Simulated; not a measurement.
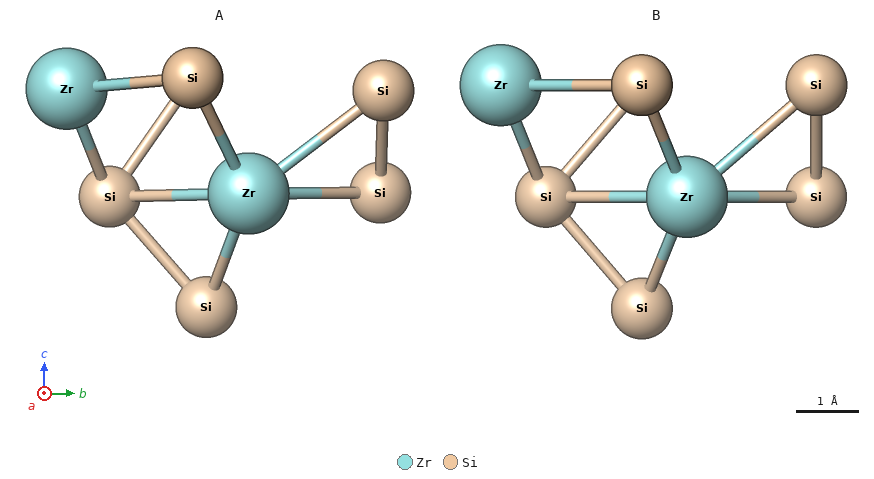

Two geometries of a slab of composition ZrSi2 (cut from the Cmcm phase), drawn at one scale. One is the start of a relaxation, the other its converged end. A ball-and-stick model of the atoms within 4.2 Å of the atom that moves most (axes of the 2 × 1 repeat of the cell, outlined in the plane, without the vacuum (origin shifted)), seen along the a axis.

All numbers below come from DFT PBEsol, scalar-relativistic, plane waves, PAW. (plane-wave cutoff 420 eV; k-point mesh 10 × 5 × 1; occupations gaussian; smearing width 0.1 eV; no spin polarisation; dipole correction; atoms relaxed in a fixed cell; force threshold 0.02 eV/Å; at most 60 steps)

Q: Which geometry has the lower energy?

A: Structure A is the relaxed one. Case: (0 0 1) slab, atoms relaxed. The slab is the (0 0 1) face of ZrSi2. The largest moves relative to the layer's centre, 0.24 Å, are those of Si atoms. Largest moves by element: Si 0.24 Å, Zr 0.07 Å. The lattice vectors keep their values. Near-neighbour distances that change, for instance: Si–Zr 2.952 → 2.768 Å, Zr–Zr 3.557 → 3.438 Å, Si–Si 2.592 → 2.483 Å, Si–Zr 2.695 → 2.793 Å. Bond angles that change, for instance: Zr–Si–Zr 77.0° → 83.2°, Zr–Si–Zr 85.9° → 82.3°, Si–Si–Zr 59.3° → 61.4°. After 5 geometry steps the energy has fallen by 0.524 eV per cell of the calculation. Largest force component: 1 eV/Å at the start, 0.017 eV/Å at the end.

Timing: the PBEsol relaxation behind this (21 atoms in its input) needed 8.5 min of wall time on 2 threads of Intel Xeon Platinum 8488C (Sapphire Rapids), with a peak memory of 2 GiB. The command was `dft run input.yaml --threads 2 --pin off --max-ram 5120MiB --backend cpu --events-out ev --progress --plain --runs-dir out`. The host was shared, and the program was a development build.
